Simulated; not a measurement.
**Cu: band-structure calculation**

System: Cu (Fm-3m, 1 atom in the cell).
Method: DFT, PBEsol, all-electron LAPW, scalar-relativistic, no spin polarisation.

The structure derives from an entry of the Crystallography Open Database. Its volume is 0.98 times that of the source entry. It belongs to a series of runs on one base structure; here: volume scaled by 0.98. Figures and captions count atoms from 1; the log counts them from 0 in places.

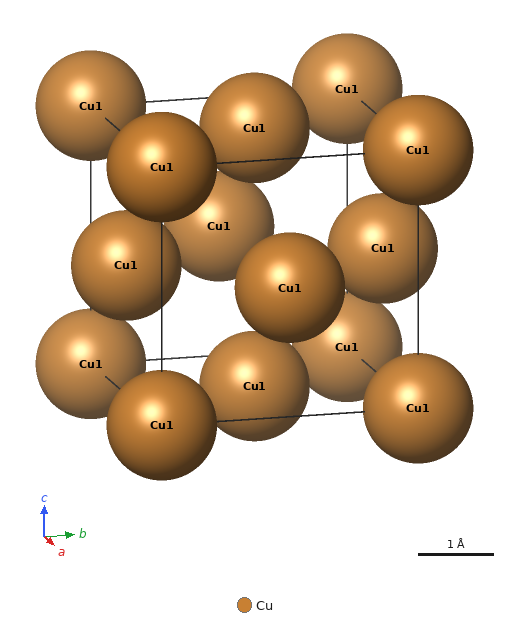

Fig. 1: The structure as given in the input (spheres-only view of the cell 4 times as large as that of the calculation, set on its symmetry axes, seen slightly off an axis; atoms are numbered from 1 in the order of the input).

### The input
```yaml
crystal:
  lattice:
    - [0.0, 1.795368762, 1.795368762]
    - [1.795368762, 0.0, 1.795368762]
    - [1.795368762, 1.795368762, 0.0]
  atoms:
    - { symbol: Cu, position: [0.0, 0.0, 0.0] }
kpoints:
  mp_grid: { grid: [17, 17, 17] }
  band_path:
    path:
      - [0.0, 0.0, 0.0]
      - [0.5, 0.0, 0.5]
      - [0.625, 0.25, 0.625]
      - [0.375, 0.375, 0.75]
      - [0.0, 0.0, 0.0]
      - [0.5, 0.5, 0.5]
      - [0.5, 0.25, 0.75]
      - [0.5, 0.0, 0.5]
    npoints: 5
scf:
  occupations: { method: fermi_dirac, width: 0.03 }
hamiltonian:
  xc: pbesol
  pseudopotentials: { kind: all_electron, lapw: { basis_error: 0.00025 } }
output:
  forces: true
  stress: true
  eigenvalues: true
```

Launched with:
```bash
dft run input.yaml --threads 1 --pin off --max-ram 3072MiB --backend cpu --events-out ev --progress --plain --runs-dir out
```

### The program's output
```
LAPW: plane waves up to 9.529 Å⁻¹, error target 2.5e-4 eV per atom; small_component_spin mean_spin; Cu in spheres of 1.270 Å, 19 of its electrons in bands, Dirac shells [] (how accurate: hamiltonian.pseudopotentials.lapw.basis_error, Limitations)
Engine: dft, aarch64-unknown-linux-gnu
Pseudopotentials: kind: all_electron
Pseudopotential: Cu, LAPW, valence charge 19, lapw/all_electron/scalar/gaussian/Cu, Koelling and Harmon's equation, gaussian nucleus
Functional definition: PBEsol
  exchange = pbesol_x
  correlation = pbesol_c
Crystal: 1 atoms, lattice volume = 11.574 Å³
Basis set: ecut = 345.96138353835056 eV, 169 PW (Γ), exchange–correlation at level 2
Bands: 14, of which v1, the nominal top of the filled ones, is band 10 counted from 1 (9 counted from 0)
Symmetry: 48 space group operations
Space group: Fm-3m (ITA 225), of the structure as read, at distance tolerance 2.3e-5 Å
k-points: 165 of 4913
Non-local potential: Cu, projectors of the file, none
Initial density: superposition of atomic densities (chi_scale 0.1, normalization cell)
Initial wavefunctions: plane waves of lowest kinetic energy (no species holds an atomic orbital)
Functional: x = pbesol(κ = 0.804, μ = 0.12345679012345678), c = pbesol(β = 0.046)
iter 1 solved again at ethr=6.50e-4 eV; its pass at ethr=1.00e-1 eV (dr2=1.23e-1 eV) is discarded
SCF iter   1: F=—  HF=-44998.887473 eV  |F-HF|=—  |Δ(HF+E_count)|=         —  Δρ=4.83e-2  dr2=1.24e-1  ethr=6.50e-4  ⟨swp⟩=2.6  Hψ=16464  notcnv=0
preconditioner: auto → none  [metal: Δε(μ)=0.046 eV  Ē_g=16.063 eV  σ=0.030 eV  W_gap=0.36  n_scr=0 (ndim 8)  ℏωp=36.2 eV  f_vac=0.000  D(μ)=0.33/eV (n_scr^D=0)]
SCF iter   2: F=—  HF=-44999.767028 eV  |F-HF|=—  |Δ(HF+E_count)|=   8.80e-1  Δρ=2.96e-2  dr2=4.83e-2  ethr=6.50e-4  ⟨swp⟩=3.0  Hψ=8091  notcnv=0
iter 3 solved again at ethr=1.73e-6 eV; its pass at ethr=2.54e-4 eV (dr2=3.28e-4 eV) is discarded
SCF iter   3: F=—  HF=-44997.993367 eV  |F-HF|=—  |Δ(HF+E_count)|=    1.77e0  Δρ=2.24e-3  dr2=3.27e-4  ethr=1.73e-6  ⟨swp⟩=2.3  Hψ=12012  notcnv=0
SCF iter   4: F=—  HF=-44997.902443 eV  |F-HF|=—  |Δ(HF+E_count)|=   9.09e-2  Δρ=4.74e-3  dr2=1.14e-3  ethr=1.72e-6  ⟨swp⟩=3.0  Hψ=7860  notcnv=0
SCF iter   5: F=—  HF=-44997.895555 eV  |F-HF|=—  |Δ(HF+E_count)|=   6.89e-3  Δρ=7.59e-4  dr2=2.76e-5  ethr=1.72e-6  ⟨swp⟩=2.4  Hψ=6341  notcnv=0
SCF iter   6: F=—  HF=-44997.895413 eV  |F-HF|=—  |Δ(HF+E_count)|=   1.42e-4  Δρ=1.55e-5  dr2=2.11e-8  ethr=1.45e-7  ⟨swp⟩=2.0  Hψ=6208  notcnv=0
SCF iter   7: F=-44997.895413 eV  HF=-44997.895413 eV  |F-HF|=3.21e-8  |Δ(HF+E_count)|=   9.70e-9  Δρ=4.20e-6  dr2=1.15e-9  ethr=1.11e-10  ⟨swp⟩=3.0  Hψ=6850  notcnv=0
SCF 1 converged in 7 iterations: F = -44997.895413 eV  dr2 = 1.15e-9
```

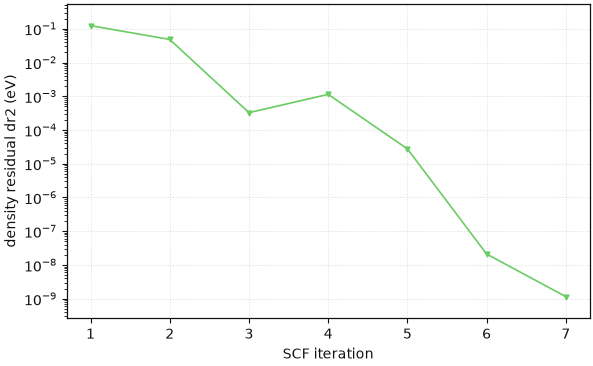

Fig. 2: Convergence of the self-consistent field: density residual dr2 against the SCF iteration. The residual comes down, with one marked jump up, by a factor of about 3, at step 4.

```
NSCF: frozen V_eff on 36 k-points
SCF converged after 7 iterations
Free energy (F): -44997.895413 eV
Harris-Foulkes:  -44997.895413 eV  (|F-HF|=3.21e-8)
Internal energy: -44997.894590 eV  (E = F + TS)
E sigma→0 (E₀):  -44997.895002 eV
Entropy (-TS):   -0.000823 eV (-0.823 meV/atom)
Fermi energy:    16.947245 eV
--- Per-component energies (eV) ---
  E_band       = -357.207417
  E_kinetic    = 45765.542673
  E_xc         = -1803.412840
  E_electrostatic = -88960.024424  (all electrons and nuclei)
  E_smearing   = -0.000823  (= −TS)
  E_closure    = 0.000000  (closes the sum)
  E_atoms      = -44993.559851  (free atoms, spherical and without spin; not in F)
  Σ components = -44997.895413   (vs F -44997.895413, Δ=0.00e0)
  Basis errors (estimates in eV, not in F): energy 5.3e-5 per atom: plane waves 4.4e-5 (2.2e-5 summed), levels above the bands 3.7e-298, relativity 6.9e-9, radial functions 8.9e-6, core shells 1.6e-11; eigenvalues (radial functions only) 5.2e-7; not estimated: angular momenta, meshes, grids; target (lapw.basis_error) 2.5e-4; muffin-tin radii Cu 1.270 Å
--- Forces (eV/Å), atoms counted from 1 ---
  atom   1  Cu    -0.00000000     0.00000000    -0.00000000
  max |Σ_I F_I| component: 6.16e-32 eV/Å
--- Stress (GPa, compression-positive) ---
       -3.817744       0.000000      -0.000000
        0.000000      -3.817744      -0.000000
       -0.000000      -0.000000      -3.817744
  P = ⅓ Tr σ = -3.8177 GPa (-38.177 kbar)
--- Band table (eV; the first three rows and the last of 165) ---
  k-point 0: bands = ["-95.4530", "-52.9133", "-52.9133", "-52.9133", "7.2602", "13.7845", "13.7845", "13.7845", "14.6538", "14.6538", "39.6007", "42.3459", "42.3459", "42.3459"]
  k-point 1: bands = ["-95.4525", "-52.9173", "-52.9139", "-52.9139", "7.3883", "13.7561", "13.8095", "13.8095", "14.6438", "14.6438", "38.8644", "40.8727", "41.9304", "41.9304"]
  k-point 2: bands = ["-95.4510", "-52.9287", "-52.9156", "-52.9156", "7.7676", "13.6797", "13.8731", "13.8731", "14.6245", "14.6245", "36.2070", "40.2940", "41.2062", "41.2062"]
  k-point 164: bands = ["-95.4323", "-52.9954", "-52.9882", "-52.9580", "12.6167", "13.1373", "13.3358", "14.6151", "15.3746", "22.1487", "23.5620", "25.5924", "26.0508", "44.4900"]
```

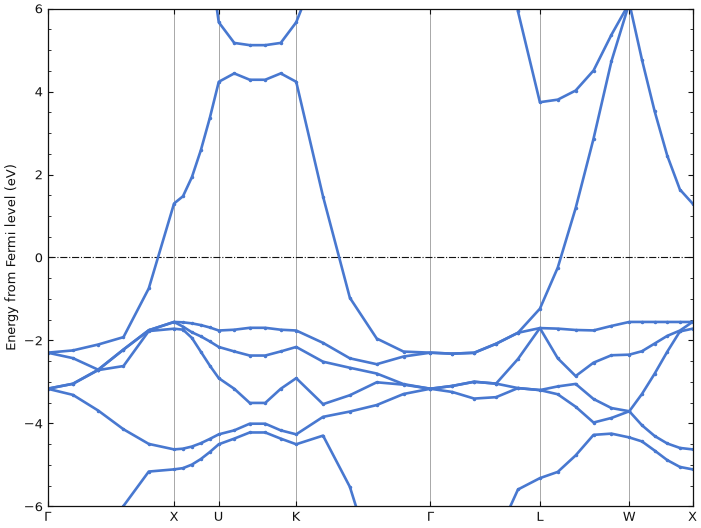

Fig. 3: Band structure along Γ–X–U–K–Γ–L–W–X, with energies from the Fermi level. Bands cross the Fermi level: a metal at this level of theory.

### Key numbers

```csv
quantity,value
outcome,converged
space group (tolerance 0.01 Å),Fm-3m (225)
electrons in bands (core shells apart),19
free energy,−44997.8954 eV
Fermi energy,16.947 eV
pressure,−3.82 GPa
electronic character,metal
largest force (length of the vector),under 0.001 eV/Å
hardware,"1 thread of Arm Neoverse V2, 24 GiB of memory available, shared host"
wall time,13 s
peak memory,0.36 GiB
```
